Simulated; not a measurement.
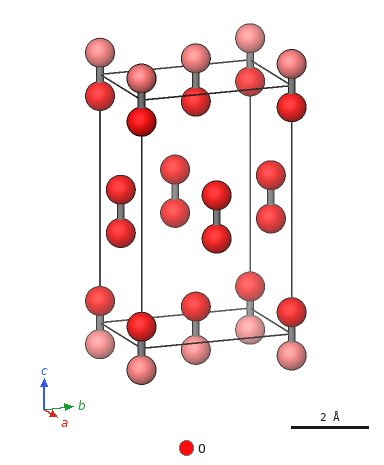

Structure drawing (ball-and-stick), viewed slightly off an axis. Lines trace the edges of the conventional unit cell. The first bonded neighbours in the surrounding cells are also shown, in fainter colours.

The box has a = 2.96 Å, b = 4.22 Å, c = 6.69 Å, α = 90.00°, β = 90.00°, γ = 90.00°.

Question: Count the atoms in the cell.

Answer: 8 (oxygen), counting shared atoms by their share.

Question: Give the crystal system and centring.

Answer: Face-centred orthorhombic.

Question: What space-group symmetry does the structure have?

Answer: Fmmm (No. 69), with O on 8i.

Question: What is the coordination of O?

Answer: One O at about 1.2 Å.

Question: What kind of network do the bonds form?

Answer: The bonds build separate O2 groups.

Starting structure: a structure as deposited in the Crystallography Open Database. Earlier steps of the study may have refined or changed the cell and positions. A calculation with the program used it as input.

At this level of theory the cell isn't at rest (compressed, at 13 GPa and force components up to 3.8 eV/Å), so its distances can differ from those at equilibrium, the more so the softer the solid.

Time and hardware: the PBE+D3(BJ) single point behind this (2 atoms in its input) took 7.6 s of wall time on one thread of Arm Neoverse V1, with a peak memory of 0.27 GiB. Command: `dft run input.yaml --threads 1 --pin off --max-ram 2560MiB --backend cpu --events-out ev --progress --plain --runs-dir out`. The host was shared with other jobs. The program was a development build.
